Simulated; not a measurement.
**Nudged elastic band of MgAl8As8 (charge +2) (part 3 of 3)**

Continued. System: MgAl8As8 (defect cell, 17 atoms in the cell, total charge +2). Method: DFT PBEsol, scalar-relativistic, plane waves, PAW, no spin polarisation; cutoff 420 eV, 2×2×2 k-mesh, Gaussian smearing of 0.02 eV. The structure derives from a Materials Project entry. It belongs to a series of runs on one base structure; here: climbing-image band for the jump of Mg by 4.01 A.

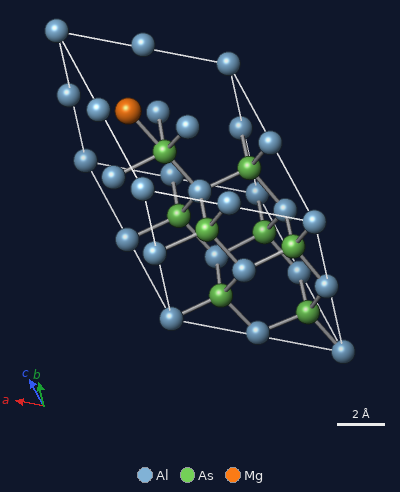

Fig. 1: The structure as given in the input (ball-and-stick view of the cell of the calculation, seen at an oblique angle). An atom can appear more than once, as a periodic image.

## The last band as extended XYZ (Å, eV, eV/Å)
```
17
Lattice="0.0000 5.6758 -5.6758 5.6758 5.6758 0.0000 5.6758 0.0000 -5.6758" Properties=species:S:1:pos:R:3:forces:R:3 image=0 energy=-44632.86422
Al    2.8553    2.8552   -5.5839   -0.0005  -0.0005   0.0056
Al    5.6924    5.6930   -5.6968    0.0013   0.0004   0.0051
Al    2.8547    0.1281   -2.8556   -0.0020   0.0022  -0.0021
Al    5.5822    2.8560   -2.8554   -0.0009   0.0015  -0.0016
Al    0.1279    2.8547   -2.8555    0.0028  -0.0017  -0.0017
Al    2.8560    5.5825   -2.8553    0.0012  -0.0016  -0.0013
Al    0.0179    0.0176   -0.0156   -0.0005  -0.0001  -0.0021
Al    2.8554    2.8555   -0.1295   -0.0003   0.0003   0.0019
As    1.4182    1.4182   -1.4184    0.0033   0.0030  -0.0019
As    4.2929    4.2929   -1.4180   -0.0030  -0.0032  -0.0022
As    1.4193    4.2914   -4.2916    0.0024  -0.0020   0.0033
As    4.2949    7.0917   -4.2946   -0.0031   0.0011  -0.0045
As    4.2916    1.4191   -4.2919   -0.0020   0.0023   0.0035
As    7.0914    4.2953   -4.2949    0.0003  -0.0022  -0.0044
As    4.2925    4.2925   -7.0939   -0.0015  -0.0005  -0.0058
As    7.0934    7.0934   -7.0932   -0.0009   0.0001  -0.0064
Mg    8.5299    8.5308   -8.5364    0.0036   0.0009   0.0146
17
Lattice="0.0000 5.6758 -5.6758 5.6758 5.6758 0.0000 5.6758 0.0000 -5.6758" Properties=species:S:1:pos:R:3:forces:R:3 image=1 energy=-44632.54360
Al    2.9351    2.7466   -5.5141   -0.0728   0.0576  -0.0148
Al    5.5158    5.8449   -5.5167   -0.0124  -0.0001   0.0124
Al    2.9260    0.1697   -2.9271   -0.0601  -0.0220   0.0602
Al    5.5132    2.7464   -2.9360    0.0148   0.0578   0.0728
Al    0.0708    2.8946   -2.7963    0.0341   0.0386   0.0427
Al    2.7962    5.6097   -2.7969   -0.0314  -0.0365   0.0314
Al    0.1764   -0.1658   -0.1771   -0.0498   0.0429   0.0497
Al    2.7956    2.8946   -0.0717   -0.0428   0.0385  -0.0342
As    1.4770    1.4250   -1.4778   -0.0438   0.0202   0.0439
As    4.2695    4.2032   -1.4827   -0.0222   0.0443   0.0445
As    1.4819    4.2032   -4.2702   -0.0446   0.0443   0.0220
As    4.1128    7.2500   -4.1137   -0.0210   0.0133   0.0211
As    4.4405    1.2306   -4.4415   -0.0618   0.0737   0.0620
As    7.0148    4.3403   -4.3249   -0.0370   0.0460   0.0360
As    4.3239    4.3405   -7.0158   -0.0359   0.0459   0.0369
As    7.0202    7.0262   -7.0211   -0.0464   0.0582   0.0465
Mg    8.2231    8.8082   -8.2241    0.5333  -0.5225  -0.5331
17
Lattice="0.0000 5.6758 -5.6758 5.6758 5.6758 0.0000 5.6758 0.0000 -5.6758" Properties=species:S:1:pos:R:3:forces:R:3 image=2 energy=-44631.91498
Al    2.9662    2.6877   -5.4728    0.0120  -0.0293  -0.0210
Al    5.4951    5.8368   -5.4960   -0.0033  -0.0029   0.0034
Al    2.9561    0.1835   -2.9571    0.0288  -0.0144  -0.0287
Al    5.4719    2.6875   -2.9671    0.0210  -0.0292  -0.0121
Al    0.0194    2.8556   -2.8086   -0.0006  -0.0075   0.0070
Al    2.8112    5.6342   -2.8119   -0.0015   0.0030   0.0016
Al    0.1868   -0.2042   -0.1875    0.0065  -0.0076  -0.0067
Al    2.8079    2.8556   -0.0203   -0.0071  -0.0075   0.0006
As    1.4860    1.4105   -1.4868   -0.0121   0.0181   0.0121
As    4.2564    4.1658   -1.4928   -0.0030   0.0119   0.0104
As    1.4920    4.1658   -4.2569   -0.0104   0.0119   0.0028
As    4.1047    7.2326   -4.1056    0.0036  -0.0084  -0.0035
As    4.4701    1.1727   -4.4712   -0.0194   0.0173   0.0194
As    7.0201    4.3080   -4.3288   -0.0069   0.0090   0.0067
As    4.3278    4.3081   -7.0211   -0.0069   0.0090   0.0068
As    7.0254    6.9912   -7.0262   -0.0060   0.0404   0.0059
Mg    7.7228    9.2765   -7.7238    0.0051  -0.0136  -0.0047
17
Lattice="0.0000 5.6758 -5.6758 5.6758 5.6758 0.0000 5.6758 0.0000 -5.6758" Properties=species:S:1:pos:R:3:forces:R:3 image=3 energy=-44632.34296
Al    2.9406    2.6829   -5.6019    0.0007   0.0076   0.0122
Al    5.6047    5.6895   -5.6056    0.0352  -0.0317  -0.0352
Al    2.9510    0.0490   -2.9519   -0.0168  -0.0503   0.0168
Al    5.6010    2.6828   -2.9415   -0.0122   0.0076  -0.0007
Al   -0.0206    2.7666   -2.8602   -0.0028  -0.0043  -0.0122
Al    2.8469    5.6238   -2.8477    0.0206   0.0151  -0.0207
Al    0.0047   -0.0430   -0.0055   -0.0479   0.0055   0.0479
Al    2.8594    2.7665    0.0197    0.0121  -0.0043   0.0027
As    1.4601    1.3562   -1.4609    0.0014  -0.0095  -0.0014
As    4.2805    4.1651   -1.4506    0.0189   0.0031  -0.0063
As    1.4497    4.1652   -4.2813    0.0063   0.0030  -0.0190
As    4.2092    7.0688   -4.2101    0.0391  -0.0215  -0.0390
As    4.3395    1.3072   -4.3404   -0.0277   0.0364   0.0277
As    7.0898    4.2233   -4.2622    0.0194  -0.0183  -0.0119
As    4.2613    4.2234   -7.0907    0.0118  -0.0183  -0.0194
As    7.0800    7.0336   -7.0808    0.0219   0.0032  -0.0220
Mg    7.1890    9.8070   -7.1899   -0.0803   0.0767   0.0805
17
Lattice="0.0000 5.6758 -5.6758 5.6758 5.6758 0.0000 5.6758 0.0000 -5.6758" Properties=species:S:1:pos:R:3:forces:R:3 image=4 energy=-44632.10742
Al    3.0098    2.7161   -5.5784   -0.0409  -0.0226   0.0333
Al    5.7589    5.6437   -5.7599   -0.0380   0.0187   0.0380
Al    2.7541   -0.2234   -2.7550    0.0343   0.0597  -0.0344
Al    5.5776    2.7165   -3.0107   -0.0332  -0.0229   0.0410
Al    0.0673    2.7602   -2.8637   -0.0391  -0.0307   0.0061
Al    3.0079    5.8011   -3.0088   -0.0597  -0.0382   0.0598
Al   -0.1838    0.1269    0.1831   -0.0007  -0.0440   0.0007
Al    2.8628    2.7603   -0.0683   -0.0060  -0.0307   0.0391
As    1.3513    1.2790   -1.3521    0.0029  -0.0097  -0.0029
As    4.2127    4.2884   -1.4681    0.0229  -0.0483   0.0305
As    1.4673    4.2883   -4.2134   -0.0304  -0.0483  -0.0230
As    4.4219    7.1452   -4.4228   -0.0644  -0.0408   0.0643
As    4.0433    1.2762   -4.0439    0.0402   0.0018  -0.0403
As    7.0675    4.1332   -4.3228   -0.0106   0.0037   0.0237
As    4.3217    4.1331   -7.0683   -0.0236   0.0037   0.0107
As    7.1843    7.0845   -7.1853   -0.0494  -0.0082   0.0493
Mg    6.7495    9.6385   -6.7502    0.2958   0.2566  -0.2959
17
Lattice="0.0000 5.6758 -5.6758 5.6758 5.6758 0.0000 5.6758 0.0000 -5.6758" Properties=species:S:1:pos:R:3:forces:R:3 image=5 energy=-44632.22838
Al    3.0389    2.7690   -5.6007    0.0558   0.0533  -0.0452
Al    5.7664    5.6199   -5.7674    0.0392  -0.0227  -0.0392
Al    2.7000   -0.2135   -2.7009   -0.0271   0.0129   0.0271
Al    5.5999    2.7693   -3.0398    0.0452   0.0531  -0.0556
Al    0.0816    2.8244   -2.8060    0.0399   0.0617   0.0299
Al    3.0353    5.8573   -3.0362    0.0549   0.0613  -0.0548
Al   -0.1251    0.1849    0.1243    0.0857   0.0620  -0.0858
Al    2.8052    2.8245   -0.0826   -0.0299   0.0617  -0.0398
As    1.3702    1.3413   -1.3711    0.0457   0.0609  -0.0458
As    4.1753    4.3413   -1.5042   -0.0069   0.0483  -0.0626
As    1.5033    4.3412   -4.1761    0.0626   0.0483   0.0069
As    4.4552    7.2248   -4.4562    0.0589   0.0809  -0.0589
As    4.0563    1.2750   -4.0570    0.0427  -0.0053  -0.0428
As    7.0754    4.1796   -4.3117    0.0358   0.0460  -0.0155
As    4.3107    4.1795   -7.0762    0.0156   0.0460  -0.0358
As    7.2071    7.0534   -7.2080    0.0456  -0.0343  -0.0456
Mg    6.1451    8.9961   -6.1459   -0.5637  -0.6339   0.5636
17
Lattice="0.0000 5.6758 -5.6758 5.6758 5.6758 0.0000 5.6758 0.0000 -5.6758" Properties=species:S:1:pos:R:3:forces:R:3 image=6 energy=-44632.86422
Al    2.9658    2.8547   -5.6934    0.0028  -0.0017  -0.0017
Al    5.6939    5.5825   -5.6932    0.0012  -0.0016  -0.0013
Al    2.8558    0.0176   -2.8535   -0.0005  -0.0001  -0.0021
Al    5.6933    2.8555   -2.9674   -0.0003   0.0003   0.0019
Al    0.0174    2.8552   -2.7460   -0.0005  -0.0005   0.0056
Al    2.8545    5.6930   -2.8589    0.0013   0.0004   0.0051
Al    0.0168    0.1281   -0.0177   -0.0020   0.0022  -0.0021
Al    2.7443    2.8560   -0.0175   -0.0009   0.0015  -0.0016
As    1.4537    1.4191   -1.4540   -0.0020   0.0023   0.0035
As    4.2535    4.2953   -1.4570    0.0003  -0.0022  -0.0044
As    1.4546    4.2925   -4.2560   -0.0015  -0.0005  -0.0058
As    4.2555    7.0934   -4.2553   -0.0009   0.0001  -0.0064
As    4.2561    1.4182   -4.2563    0.0033   0.0030  -0.0019
As    7.1308    4.2929   -4.2559   -0.0030  -0.0032  -0.0022
As    4.2572    4.2914   -7.1295    0.0024  -0.0020   0.0033
As    7.1328    7.0917   -7.1325   -0.0031   0.0011  -0.0045
Mg    5.6920    8.5308   -5.6985    0.0036   0.0009   0.0146
```

This output came from the following input.

## Input
```yaml
crystal:
  lattice:
    - [0.0, 5.675801601, -5.675801601]
    - [5.675801601, 5.675801601, 0.0]
    - [5.675801601, 0.0, -5.675801601]
  atoms:
    - { symbol: Al, position: [0.4919003084, 0.0111488434, 0.4919136329] }
    - { symbol: Al, position: [0.5019041863, 0.5011193025, 0.5018003433] }
    - { symbol: Al, position: [0.011363366, 0.0112073754, 0.4917577744] }
    - { symbol: Al, position: [0.0113778192, 0.4918094781, 0.4917029418] }
    - { symbol: Al, position: [0.491772417, 0.011195765, 0.0113324555] }
    - { symbol: Al, position: [0.4917169904, 0.4918366419, 0.0113475006] }
    - { symbol: Al, position: [0.0013518575, 0.0017556673, 0.0014043643] }
    - { symbol: Al, position: [0.0114138036, 0.4916925125, 0.0113942668] }
    - { symbol: As, position: [0.1249561696, 0.1249165215, 0.1249467067] }
    - { symbol: As, position: [0.1249197078, 0.6314373857, 0.1249109736] }
    - { symbol: As, position: [0.6310764553, 0.1250089915, 0.1250532933] }
    - { symbol: As, position: [0.6246998786, 0.6247621473, 0.1319458992] }
    - { symbol: As, position: [0.1250438304, 0.1249910085, 0.631122736] }
    - { symbol: As, position: [0.1320375481, 0.6247302247, 0.6246734716] }
    - { symbol: As, position: [0.6249262534, 0.1313460545, 0.624932068] }
    - { symbol: As, position: [0.624858427, 0.6248987267, 0.6248654846] }
    - { symbol: Mg, position: [0.752079371, 0.750927113, 0.7519202581] }
total_charge: 2
basis:
  ecutwfc: 420
  xc_grid: 2
kpoints:
  mp_grid: { grid: [2, 2, 2], shift: [0.0, 0.0, 0.0] }
hamiltonian:
  xc: pbesol
scf:
  occupations: { method: gaussian, width: 0.02 }
output:
  forces: true
neb:
  images: 5
  f_tol: 0.05
  max_iterations: 70
  order_check: false
  final_atoms:
    - { symbol: Al, position: [0.491772417, 0.011195765, 0.5113324555] }
    - { symbol: Al, position: [0.4917169904, 0.4918366419, 0.5113475006] }
    - { symbol: Al, position: [0.0013518575, 0.0017556673, 0.5014043643] }
    - { symbol: Al, position: [0.0114138036, 0.4916925125, 0.5113942668] }
    - { symbol: Al, position: [0.4919003084, 0.0111488434, -0.0080863671] }
    - { symbol: Al, position: [0.5019041863, 0.5011193025, 0.0018003433] }
    - { symbol: Al, position: [0.011363366, 0.0112073754, -0.0082422256] }
    - { symbol: Al, position: [0.0113778192, 0.4918094781, -0.0082970582] }
    - { symbol: As, position: [0.1250438304, 0.1249910085, 0.131122736] }
    - { symbol: As, position: [0.1320375481, 0.6247302247, 0.1246734716] }
    - { symbol: As, position: [0.6249262534, 0.1313460545, 0.124932068] }
    - { symbol: As, position: [0.624858427, 0.6248987267, 0.1248654846] }
    - { symbol: As, position: [0.1249561696, 0.1249165215, 0.6249467067] }
    - { symbol: As, position: [0.1249197078, 0.6314373857, 0.6249109736] }
    - { symbol: As, position: [0.6310764553, 0.1250089915, 0.6250532933] }
    - { symbol: As, position: [0.6246998786, 0.6247621473, 0.6319458992] }
    - { symbol: Mg, position: [0.752079371, 0.750927113, 0.2519202581] }
```

Launch command:
```bash
dft run input.yaml --threads 4 --pin off --max-ram 10240MiB --backend cpu --events-out ev --progress --plain --runs-dir out
```

## Key numbers

| quantity | value |
| --- | --- |
| outcome | converged |
| highest image above the start | 0.949 eV |
| highest image above the end | 0.949 eV |
| electrons treated | 152 |
| hardware | 4 threads of Intel Xeon (Granite Rapids), 32 GiB of memory available, shared host |
| wall time | 3.7 min (CPU time 9.7 min) |
| peak memory | 2.1 GiB |

## Notes

The cell is charged and computed with a neutralising background, so its energy and pressure depend on the cell and aren't those of a real crystal. The order of the saddle point was not checked.
